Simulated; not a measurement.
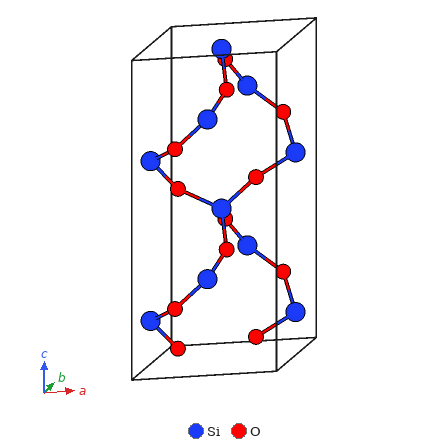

System: SiO₂, space group P3_121 (No. 152). The picture shows the cell.

The given structure:
```xyz
18
Lattice="-5.0201 0.0000 0.0000 -2.5101 -4.3476 0.0000 0.0000 0.0000 11.0179" Properties=species:S:1:pos:R:3 pbc="T T T"
Si   -2.6280    0.0000    8.8294
Si   -2.6280    0.0000    3.3204
Si   -3.7062   -2.2759   10.6657
Si   -3.7062   -2.2759    5.1568
Si   -6.2162   -2.0717    1.4841
Si   -6.2162   -2.0717    6.9931
O    -6.0916   -3.2356    8.1248
O    -6.0916   -3.2356    2.6159
O    -4.1924   -3.6577    9.9612
O    -4.1924   -3.6577    4.4522
O    -4.7764   -1.8019    0.7796
O    -4.7764   -1.8019    6.2885
O    -2.2664   -2.5457    0.3524
O    -2.2664   -2.5457    5.8613
O    -3.5815   -1.1120    9.5340
O    -3.5815   -1.1120    4.0250
O    -1.6823   -0.6899    7.6976
O    -1.6823   -0.6899    2.1887
```

Method: rigid slide of a crystal across a plane by tilting cell vector c, one fault a cell, unrelaxed, by plane-wave density functional theory with PAW datasets, free energies less that of the undisturbed cell; scalar-relativistic. Level: PBE, no spin polarisation.

- wave cutoff: 420 eV
- k mesh: 5×5×2
- occupations: Gaussian
- smearing width: 0.05 eV
- k shift: (0, 0, 0) (mesh steps)
- start: relaxed
- height of the cut: 0 (fraction of cell vector c)
- slip vector: (1, -1) (multiples of cell vectors a and b)

What does the calculation give for the fault energy, shear traction and gap on the k mesh against slip? The slip takes the values 0.0, 0.1, 0.2, 0.3, 0.4, 0.5, 0.6, 0.7, 0.8, 0.9.

The highest fault energy among the points, the barrier to rigid slip along this vector, is 6290 mJ/m² at slip 0.5; no local minimum, hence no metastable fault, shows among the points. The shear traction goes from 0 GPa at slip 0.0 to −63 GPa at 0.9, not monotonically, with a high of 64 GPa at 0.1. The gap on the k mesh stays open and runs from 5.689 eV at slip 0.0 to 5.012 eV at 0.9, with its least value, 0.692 eV, at 0.5. The spacing at cut is 0.705 Å.

```
slip (fraction of the slip vector)  fault energy (mJ/m²)  shear traction (GPa)  gap on the k mesh (eV)
                               0.0                   0.0                     0                   5.689
                               0.1                1830.2                    64                   4.971
                               0.2                4771.4                    37                   3.143
                               0.3                5531.6                     5                   1.508
                               0.4                5933.9                    11                   0.950
                               0.5                6288.2                     1                   0.692
                               0.6                5993.5                   -11                   0.887
                               0.7                5515.3                    -7                   1.437
                               0.8                4701.5                   -37                   3.095
                               0.9                1809.9                   -63                   5.012
```

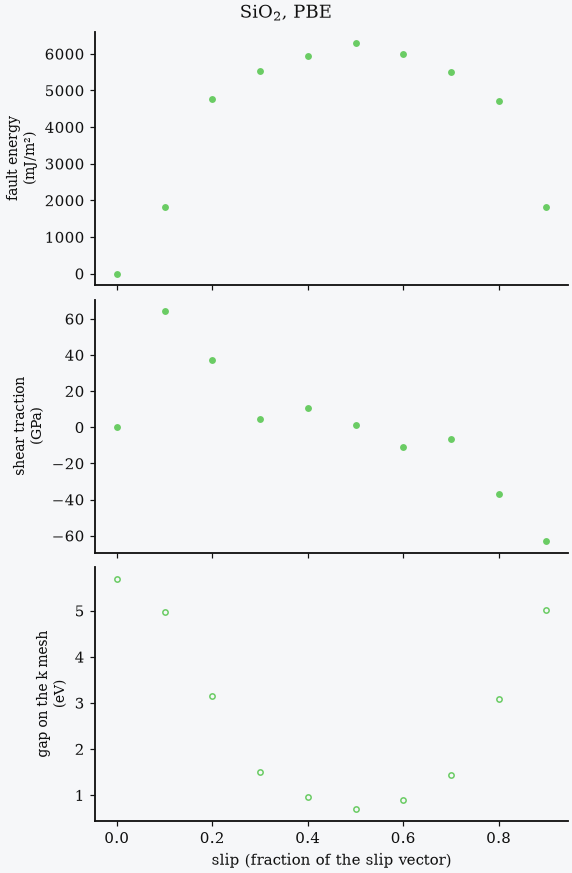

Limits of the calculation: odd k mesh can miss points on the zone edge.

Cost: 10 of the runs behind this (PBE single point; inputs of 18 atoms) took 3.1 to 14 s of wall time each (median 10 s), on 2 threads of Intel Xeon 6975P-C (Granite Rapids). Launch command: `dft run input.yaml --threads 2 --pin off --max-ram 5120MiB --backend cpu --events-out ev --progress --plain --runs-dir out`. The hosts were shared with other jobs. The program was a development build.
